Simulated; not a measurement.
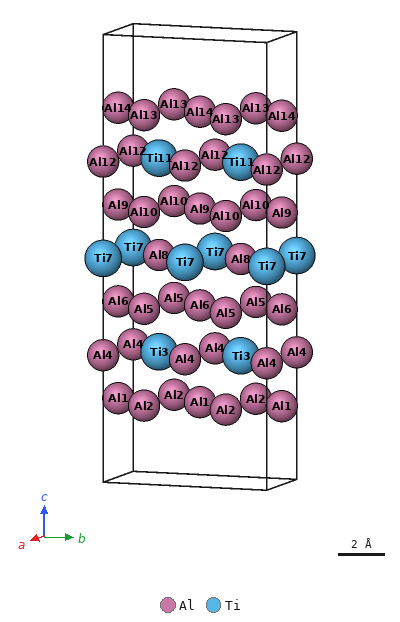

Fig. 1: The structure as given in the input (spheres-only view of the 1 × 2 repeat of the cell, with the vacuum cut short, seen slightly off an axis; atoms are numbered from 1 in the order of the input). An atom can appear more than once, as a periodic image.

## Single-point calculation, with input and output: Ti₃Al₁₁

System: Ti₃Al₁₁ (slab, 14 atoms in the cell).
Method: DFT PBE, scalar-relativistic, plane waves, PAW, no spin polarisation.

The structure derives from a Materials Project entry. It belongs to a series of runs on one base structure; here: (0 0 1) slab cut from the bulk. Figures and captions count atoms from 1; the log counts them from 0 in places.

**Input**
```yaml
crystal:
  lattice:
    - [3.8453468584, 0.0, 0.0]
    - [0.0, 3.8453468584, 0.0]
    - [0.0, 0.0, 27.9342143898]
  atoms:
    - { symbol: Al, position: [0.5, 0.0, 0.2684879516] }
    - { symbol: Al, position: [0.0, 0.5, 0.2684879516] }
    - { symbol: Ti, position: [0.5, 0.5, 0.3456586344] }
    - { symbol: Al, position: [0.0, 0.0, 0.3456586344] }
    - { symbol: Al, position: [0.0, 0.5, 0.4228293172] }
    - { symbol: Al, position: [0.5, 0.0, 0.4228293172] }
    - { symbol: Ti, position: [0.0, 0.0, 0.5] }
    - { symbol: Al, position: [0.5, 0.5, 0.5] }
    - { symbol: Al, position: [0.5, 0.0, 0.5771706828] }
    - { symbol: Al, position: [0.0, 0.5, 0.5771706828] }
    - { symbol: Ti, position: [0.5, 0.5, 0.6543413656] }
    - { symbol: Al, position: [0.0, 0.0, 0.6543413656] }
    - { symbol: Al, position: [0.0, 0.5, 0.7315120484] }
    - { symbol: Al, position: [0.5, 0.0, 0.7315120484] }
basis:
  ecutwfc: 420
kpoints:
  mp_grid: { grid: [9, 9, 1] }
hamiltonian:
  xc: pbe
scf:
  occupations: { method: gaussian, width: 0.1 }
output:
  forces: true
  stress: true
  eigenvalues: true
  write_density: true
  write_potential: true
  elf: true
  volumetric_format: npy
efield:
  axis: 3
  dipole_correction: true
  ramp_width: 0.04
```

Command:
```bash
dft run input.yaml --threads 1 --pin off --max-ram 2560MiB --backend cpu --events-out ev --progress --plain --runs-dir out
```

**Log**
```
Engine: dft, x86_64-unknown-linux-gnu
Pseudopotentials: kind: paw
Pseudopotential: Al, paw, valence charge 3, recommended cutoff 420 eV (normal), Al.paw
Pseudopotential: Ti, paw, valence charge 12, recommended cutoff 420 eV (normal), Ti.paw
Functional definition: PBE
  parameter kappa = 0.804
  parameter beta = 0.06672455060314922
  exchange = pbe_x(kappa = kappa, mu = beta*pi^2/3)
  correlation = pbe_c(beta = beta)
Crystal: 14 atoms, lattice volume = 413.055 Å³
Basis set: ecut = 420 eV, 8125 PW (Γ), exchange–correlation on 54×54×384 points (8 copies of the dense FFT grid, shifted against one another)
Bands: 49, of which v1, the nominal top of the filled ones, is band 35 counted from 1 (34 counted from 0)
Symmetry: 8 space group operations
k-points: 15 of 81
Non-local potential: Al, projectors of the file, l = 0: 2, l = 1: 2, l = 2: 1
Non-local potential: Ti, projectors of the file, l = 0: 3, l = 1: 2, l = 2: 3, l = 3: 1
PAW form: soft (Blöchl's): semilocal exchange-correlation on the pseudo side does not see the compensation charge
PAW one-centre angular grid: Al, 110 points (default); XC on 64 Gauss nodes
PAW one-centre angular grid: Ti, 590 points (default); XC on 64 Gauss nodes
Initial density: superposition of atomic densities (neutral atoms: chi_scale 0, normalization atom), corrected by the library's trained network
Initial wavefunctions: pseudopotential atomic-orbital guess
Functional: x = pbe(κ = 0.804, μ = 0.2195149727645171), c = pbe(β = 0.06672455060314922)
SCF iter   1: F=—  HF=-13413.944666 eV  |F-HF|=—  |Δ(HF+E_count)|=         —  Δρ=2.71e-3  dr2=1.69e-1  ethr=1.77e-3  p=0.000 e·Å  D=1.58e-14 V/Å  ΔV_dip=-0.00 eV  dr2_dipole=6.04e-7  V_vac-E_F(+/−)=4.27/4.27 eV  ⟨swp⟩=11.6  Hψ=4148  notcnv=0
efield: sawtooth ramp at fractional position 0.9800 (placed from the atoms, in the widest stretch of the axis that holds none; the zero of the levels goes with the place), width 0.0400; the density the first Hamiltonian is built on has a dipole p = 0.000 e·Å; the dipole correction subtracts the counter field D = 1.58e-14 V/Å, which shifts the + side's vacuum level by -0.00 eV against the − side's; the planar-averaged density in the ramp window peaks in size at 5.6e-6 e/Å³
preconditioner: auto → LDOS  [metal: Δε(μ)=0.053 eV  Ē_g=5.241 eV  σ=0.100 eV  W_gap=0.28  n_scr=62 (ndim 8)  ℏωp=12.3 eV  f_vac=0.383  D(μ)=5.69/eV (n_scr^D=14)  β→1.0]
SCF iter   2: F=—  HF=-13413.934142 eV  |F-HF|=—  |Δ(HF+E_count)|=   1.05e-2  Δρ=1.30e-3  dr2=2.51e-2  ethr=2.45e-4  p=0.000 e·Å  D=1.11e-5 V/Å  ΔV_dip=-0.00 eV  dr2_dipole=1.72e-6  V_vac-E_F(+/−)=4.16/4.16 eV  ⟨swp⟩=2.0  Hψ=1192  notcnv=0  defer=43
SCF iter   3: F=—  HF=-13413.932059 eV  |F-HF|=—  |Δ(HF+E_count)|=   2.08e-3  Δρ=4.13e-4  dr2=1.44e-3  ethr=3.64e-5  p=0.000 e·Å  D=3.80e-7 V/Å  ΔV_dip=-0.00 eV  dr2_dipole=1.15e-7  V_vac-E_F(+/−)=4.22/4.22 eV  ⟨swp⟩=2.1  Hψ=950  notcnv=0  defer=43
SCF iter   4: F=—  HF=-13413.931873 eV  |F-HF|=—  |Δ(HF+E_count)|=   1.87e-4  Δρ=9.62e-5  dr2=1.12e-4  ethr=2.08e-6  p=0.000 e·Å  D=1.05e-6 V/Å  ΔV_dip=-0.00 eV  dr2_dipole=5.18e-9  V_vac-E_F(+/−)=4.21/4.21 eV  ⟨swp⟩=3.0  Hψ=1119  notcnv=0  defer=43
SCF iter   5: F=—  HF=-13413.931909 eV  |F-HF|=—  |Δ(HF+E_count)|=   3.63e-5  Δρ=1.99e-5  dr2=2.88e-6  ethr=1.62e-7  p=0.000 e·Å  D=4.98e-7 V/Å  ΔV_dip=-0.00 eV  dr2_dipole=1.05e-12  V_vac-E_F(+/−)=4.21/4.21 eV  ⟨swp⟩=2.1  Hψ=944  notcnv=0  defer=43
SCF iter   6: F=—  HF=-13413.931771 eV  |F-HF|=—  |Δ(HF+E_count)|=   1.38e-4  Δρ=7.21e-6  dr2=3.37e-7  ethr=4.17e-9  p=0.000 e·Å  D=1.58e-7 V/Å  ΔV_dip=-0.00 eV  dr2_dipole=1.55e-11  V_vac-E_F(+/−)=4.21/4.21 eV  ⟨swp⟩=3.1  Hψ=1159  notcnv=0  defer=37
SCF iter   7: F=-13413.931771 eV  HF=-13413.931771 eV  |F-HF|=1.29e-8  |Δ(HF+E_count)|=   1.20e-7  Δρ=2.51e-6  dr2=5.25e-8  ethr=1.45e-10  p=0.000 e·Å  D=3.49e-8 V/Å  ΔV_dip=-0.00 eV  dr2_dipole=2.80e-13  V_vac-E_F(+/−)=4.21/4.21 eV  ⟨swp⟩=24.4  Hψ=6548  notcnv=0
SCF 1 converged in 7 iterations: F = -13413.931771 eV  dr2 = 5.25e-8
  greatest PAW one-centre occupation: 0.999 electrons in one spin orbital (limit 2), on the Ti atom at site 6 (counted from 0), in its partial waves of l = 0
```

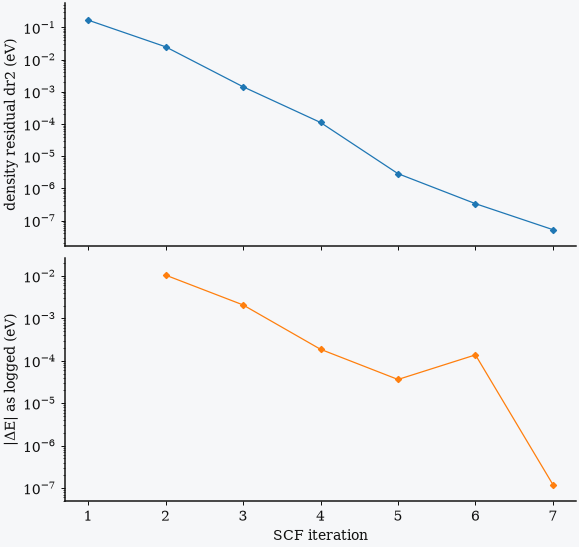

Fig. 2: Convergence of the self-consistent field: density residual dr2 and size of the energy change against the SCF iteration. The residual falls at every step.

```
WARN: The output density's exchange-correlation potential varies sharply where the density is thin. Do not read a vacuum level from v_tot or v_xc, or from such a field of the output density. On a cell that repeats whose density bears no net charge and no dipole along the vacuum's axis use v_es (v_loc + v_h of the components); under efield.dipole_correction with no amplitude use v_es + v_field, which holds any external_charges[].barrier, or the levels of the report's work_function block, which leave it out; under a non-zero efield.amplitude the vacuum is tilted and has no level; on a cell that repeats and bears such a dipole with no correction it is tilted too, and efield.dipole_correction with no amplitude gives each side of its ramp a level where efield: is served; in a cell that repeats whose density bears a net charge (total_charge, or a fill off its count) it is curved and has none; of a slab under crystal.periodic whose density bears no net charge use v_es, which has a level on each side, short of where the two are joined; of another it falls or rises all the way out and has none; of a slab beside external_charges read slab_vacuum_level instead, which it has where they leave it neutral. The grid or the basis barely resolves most such structure, and the values can differ between equally converged runs; as a rule a tighter scf.convergence.dr2_threshold does not remove it. Where the density itself ripples (under the LDA too) a higher basis.ecutwfc lessens it. The files hold the spikes' plane waves up to the density's cutoff. Files: v_tot_of_output_density and the like, and their columns of v_z.tsv (output.write_potential); v_xc_of_output_density and the like, and their columns of v_comp_z.tsv (output.write_potential_components). Measured: with its Gaussian average of σ = 0.25 Å subtracted twice, the exchange-correlation potential is over 0.1 eV at 68 of the grid points where the equally averaged density (valence and model cores) is under 1e-3 e/Å³, and 0.186 eV at the most among them, at an averaged density of 4.7e-8 e/Å³. The input density's (outcome.potential() and, of a run that writes arrays, v_tot and v_xc) is over 0.1 eV, so measured, at 25 points of its own thin density, 0.114 eV at the most. See output.write_potential in the manual, Limitations
SCF converged after 7 iterations
Free energy (F): -13413.931771 eV
Harris-Foulkes:  -13413.931771 eV  (|F-HF|=1.29e-8)
Internal energy: -13413.898056 eV  (E = F + TS)
E sigma→0 (E₀):  -13413.914913 eV
Entropy (-TS):   -0.033715 eV (-2.408 meV/atom)
Fermi energy:    3.230019 eV
Dipole field:    D = -0.000000 V/Å  (p = -0.000001 e·Å, saw-weighted, corrected)
Work function:   Φ+ = 4.2125 eV   Φ− = 4.2125 eV
Levels:          The Fermi level and band energies are counted from a zero that moves with the ramp; work functions are not
--- Per-component energies (eV) ---
  E_band       = -867.600749
  E_kinetic    = 1067.722147
  E_local      = -37189.320511  (includes V_loc(G=0)·N_el)
  E_nonlocal   = 142.217713
  E_hartree    = 18175.455942
  E_xc         = -728.234541
  E_vxc        = -682.628011  (∫ρ·V_xc dr)
  E_paw        = -8286.516734  (= ΣΔE_a)
  E_vpaw       = -556.503991  (= ΣTr[D̂ρ^β])
  E_aug_tail   = 0.000346  (compensation charges beyond the density's cutoff)
  E_efield     = 0.000000  (sawtooth field / dipole correction)
  E_vefield    = 0.000000  (∫n·V_field dr)
  E_ewald      = 13404.777583
  E_smearing   = -0.033715  (= −TS)
  E_closure    = 0.000000  (closes the sum)
  Σ components = -13413.931771   (vs F -13413.931771, Δ=0.00e0)
--- Forces (eV/Å), atoms counted from 1 ---
  atom   1  Al     0.00000000     0.00000000     0.33260719
  atom   2  Al     0.00000000    -0.00000000     0.33260719
  atom   3  Ti    -0.00000000    -0.00000000    -0.59010584
  atom   4  Al     0.00000000    -0.00000000     0.06661330
  atom   5  Al    -0.00000000     0.00000000    -0.04536178
  atom   6  Al    -0.00000000     0.00000000    -0.04536178
  atom   7  Ti     0.00000000    -0.00000000     0.00000022
  atom   8  Al     0.00000000     0.00000000     0.00000008
  atom   9  Al     0.00000000    -0.00000000     0.04536083
  atom  10  Al     0.00000000     0.00000000     0.04536083
  atom  11  Ti     0.00000000     0.00000000     0.59010766
  atom  12  Al    -0.00000000     0.00000000    -0.06661210
  atom  13  Al    -0.00000000     0.00000000    -0.33260766
  atom  14  Al    -0.00000000    -0.00000000    -0.33260766
  max |Σ_I F_I| component: 4.73e-7 eV/Å
--- Stress (GPa, compression-positive) ---
       -0.085623       0.000000      -0.000000
        0.000000      -0.085623       0.000000
       -0.000000       0.000000      -1.435066
  P = ⅓ Tr σ = -0.5354 GPa (-5.354 kbar)
--- Band table (eV; the first three rows and the last of 15) ---
  k-point 0: bands = ["-53.4142", "-53.4142", "-53.3140", "-29.7271", "-29.7271", "-29.7271", "-29.7271", "-29.6707", "-29.6707", "-29.6207", "-29.6207", "-29.5798", "-6.7742", "-6.3941", "-5.7216", "-5.1794", "-3.5335", "-2.2340", "-0.8015", "0.8373", "1.1957", "1.3404", "1.6237", "1.9588", "1.9588", "2.0841", "2.0841", "2.0892", "2.5038", "2.5038", "2.5239", "2.5239", "2.8558", "2.9439", "3.9292", "3.9428", "4.0397", "4.0397", "4.0589", "4.5082", "4.5082", "5.0000", "5.1940", "5.5117", "5.7416", "5.8521", "5.8597", "6.1943", "6.1943"]
  k-point 1: bands = ["-53.4141", "-53.4141", "-53.3139", "-29.7301", "-29.7301", "-29.7269", "-29.7269", "-29.6704", "-29.6704", "-29.6238", "-29.6205", "-29.5795", "-6.6472", "-6.2688", "-5.5996", "-5.0673", "-3.4191", "-2.1298", "-0.7052", "0.4723", "0.6626", "0.8010", "1.1488", "1.6334", "1.9562", "2.0298", "2.1113", "2.1768", "2.1934", "2.2368", "2.5093", "2.5158", "2.9908", "3.4614", "3.5676", "3.6767", "3.9360", "4.0895", "4.2415", "4.3514", "4.9290", "4.9898", "5.2385", "5.5042", "5.6862", "5.8729", "6.1462", "6.2309", "6.2522"]
  k-point 2: bands = ["-53.4137", "-53.4137", "-53.3135", "-29.7378", "-29.7378", "-29.7264", "-29.7264", "-29.6697", "-29.6697", "-29.6314", "-29.6200", "-29.5788", "-6.2696", "-5.8964", "-5.2375", "-4.7326", "-3.0974", "-1.8745", "-0.8804", "-0.5845", "-0.5266", "-0.0396", "0.1562", "1.4345", "1.4668", "2.1076", "2.1277", "2.1732", "2.2389", "2.3703", "2.5006", "2.5399", "2.9077", "3.1809", "3.5579", "3.8218", "3.9206", "4.1618", "4.3280", "4.5209", "4.6516", "4.6666", "5.3190", "5.3554", "5.8354", "6.1957", "6.3266", "6.4607", "6.5446"]
  k-point 14: bands = ["-53.4120", "-53.4120", "-53.3118", "-29.7487", "-29.7487", "-29.7486", "-29.7486", "-29.6659", "-29.6659", "-29.6423", "-29.6422", "-29.5750", "-3.1300", "-2.9143", "-2.6901", "-1.8350", "-1.8043", "-1.7327", "-1.5600", "-1.5488", "-1.4363", "-1.0938", "-0.9675", "-0.5179", "-0.4348", "-0.2252", "0.1769", "0.4018", "0.4563", "0.8743", "1.3783", "1.5857", "1.6701", "1.8376", "2.1789", "3.1020", "3.2579", "3.3036", "3.3578", "4.5980", "4.7597", "4.8834", "4.8844", "4.9752", "4.9827", "4.9927", "5.0785", "5.7671", "5.8887"]
```

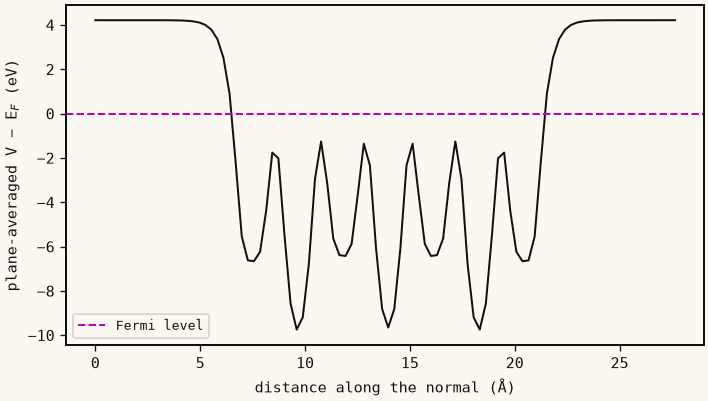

Fig. 3: Plane average of the electrostatic potential energy of an electron across the cell, from the Fermi level. The vacuum level lies 4.21 eV above the Fermi level.

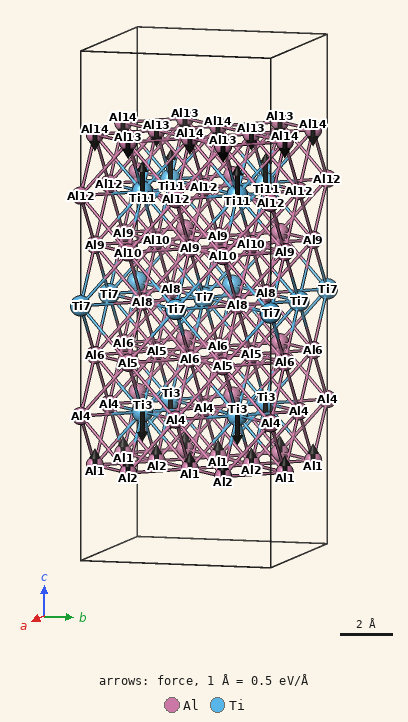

Fig. 4: Forces on the atoms as black arrows (ball-and-stick view of the 2 × 2 repeat of the cell, with the vacuum cut short, seen slightly off an axis; atoms are numbered from 1 in the order of the input). The largest act on Ti3, Ti11 (0.59 eV/Å); Al1, Al2, Al13, Al14 (0.33 eV/Å). The geometry is not a stationary point of this energy.

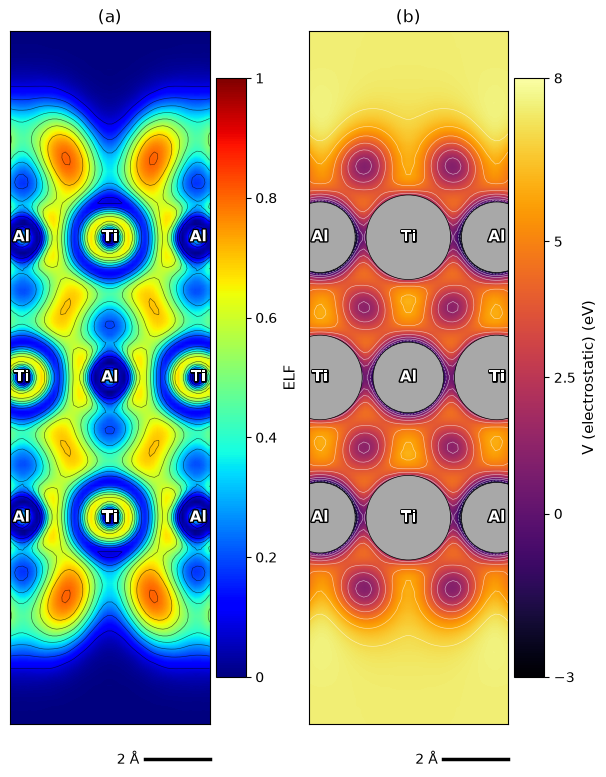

Fig. 5: (a) ELF; (b) electrostatic potential energy of an electron on the (11̄0) plane of the calculation cell, a cut from vacuum to vacuum. Grey discs, where drawn, cover atomic cores. The strong features right at Ti lie inside the PAW spheres (semicore, d or f shells) and say nothing about bonding. The fields are those of the smooth PAW valence density.

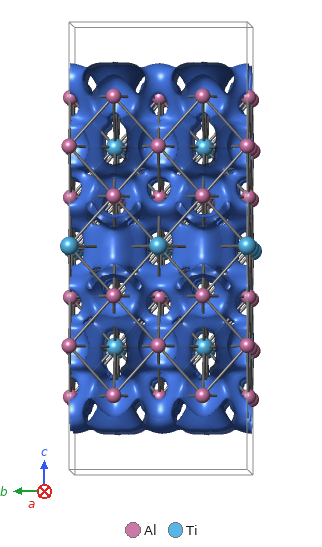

Fig. 6: Isosurface of the electron localisation function at 0.6 (blue), seen at an oblique angle. Only the valence region is drawn (cores and ρ < 0.01 e/Å³ removed). Sticks mark near contacts. Values along some short contacts: Al–Al (2.72 Å): the ELF peaks at about 0.80 between the atoms, which marks localised, shared-pair bonding. Ti–Al (2.72 Å): the ELF is about 0.35 at the midpoint, which marks metallic bonding.

**Results in brief**

```tsv
quantity	value
outcome	converged
electrons treated	69
free energy	−13413.9318 eV
work function, top face	4.21 eV
work function, bottom face	4.21 eV
Fermi energy	3.230 eV
gap on the k-point mesh	none (metallic)
work function (upper face)	4.21 eV
largest force (length of the vector)	0.590 eV/Å
hardware	1 thread of Intel Xeon @ 2.50GHz (Skylake/Cascade Lake), 32 GiB of memory available, shared host
wall time	43 s
peak memory	0.67 GiB
```

**Notes**

Warnings of the run: the exchange-correlation potential is rough where the density is thin.
